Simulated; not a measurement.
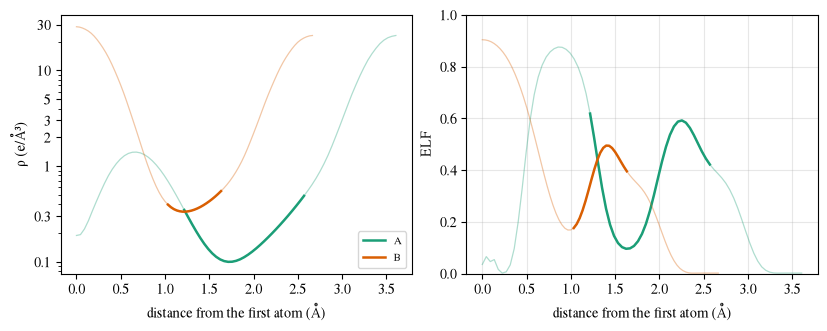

The picture shows: BaMn$_{2}$Sb$_{2}$. Valence pseudo-density and electron localisation function along straight lines between neighbouring atoms. Thin, pale parts lie inside the atomic spheres.

Space group I4/mmm; a structure from a database of computed crystals, not necessarily the ambient phase; the SCF solution may not be the lowest one; the program warned that another magnetic order may lie lower; spin-polarised.

Computed with Kohn-Sham DFT of a periodic cell, PBE, built-in PAW.

Core electrons are frozen (PAW), and the valence fields are smoothed inside the atomic spheres.

```
Ba Sb Mn
1.0
     4.46908    0.00000    0.00000
     0.00000    4.46908    0.00000
     0.00000    0.00000   12.76889
Ba Sb Mn
2 4 4
Direct
  0.00000 0.00000 0.00000
  0.50000 0.50000 0.50000
  0.00000 0.00000 0.36377
  0.50000 0.50000 0.86377
  0.00000 0.00000 0.63623
  0.50000 0.50000 0.13623
  0.50000 0.00000 0.25000
  0.00000 0.50000 0.75000
  0.00000 0.50000 0.25000
  0.50000 0.00000 0.75000
```

> Which curve belongs to which contact (Ba–Sb and Mn–Sb)? The first atom named is at distance zero.

Curve A: Ba–Sb (3.61 Å): the density is about 0.1 e/Å³ at the midpoint; the ELF peaks at about 0.60 in the valence shell of Sb, 1.4 Å from its nucleus, and drops to about 0.10 between the two atoms (no localised pair shows between them). Curve B: Mn–Sb (2.67 Å): ρ at the midpoint is about 0.35 e/Å³; the ELF is about 0.45 at the midpoint.

The PBE single point behind this (5 atoms in its input) needed 13 s of wall time on 2 threads of AMD EPYC 9B45 (Zen 5), with a peak memory of 0.91 GiB. Launch command: `dft run input.yaml --threads 2 --pin off --max-ram 5120MiB --backend cpu --events-out ev --progress --plain --runs-dir out`. The host was shared, and the program was a development build.
